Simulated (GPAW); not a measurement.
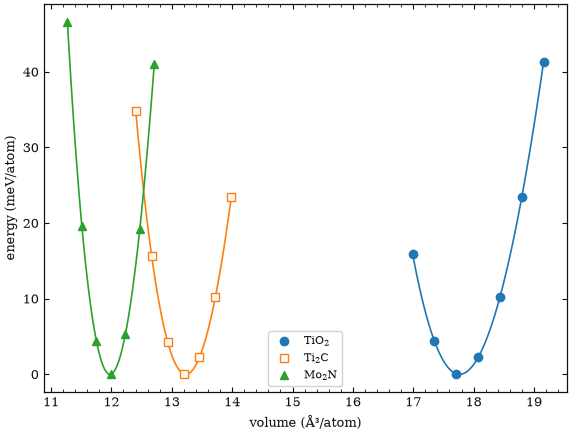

How it was computed, with GPAW 26.7.0: PAW DFT in plane waves, on a grid or in atomic orbitals, no spin polarisation; energies at scaled volumes of the given cell, shape and fractions fixed, counted from the fit's minimum, third-order Birch-Murnaghan fit. Level: r2SCAN.

- k mesh: 7×7×7
- occupations: Fermi–Dirac
- smearing width: 0.05 eV
- potentials: GPAW PAW data sets (gpaw data 1.2.1)
- wave cutoff: 800 eV

**Figure.** Energy against volume, with one curve for each compound, for Mo₂N, Ti₂C and TiO₂ (all in space group R-3m (No. 166)).

The fitted equilibrium volumes, smallest first, are Mo₂N 11.976, Ti₂C 13.233, TiO₂ 17.767 Å³/atom. The fitted bulk moduli, smallest first, are TiO₂ 138.6, Ti₂C 192.4, Mo₂N 324.0 GPa.

Caveats: the fit and the printed pressures may not fully agree, or the minimum may lie near the end of the range; the atomic fractions, and in a volume scan the shape, are frozen while scaling, which makes layered, chain and framework solids too stiff.

Time and hardware: 3 timed runs behind this (r2SCAN equation of state; inputs of 3 atoms) took 15 to 34 min of wall time each, on 4 MPI ranks of Arm Neoverse V1 or Intel Xeon at 2.5 GHz (Skylake/Cascade Lake). The hosts were shared with other jobs, which can slow a run.
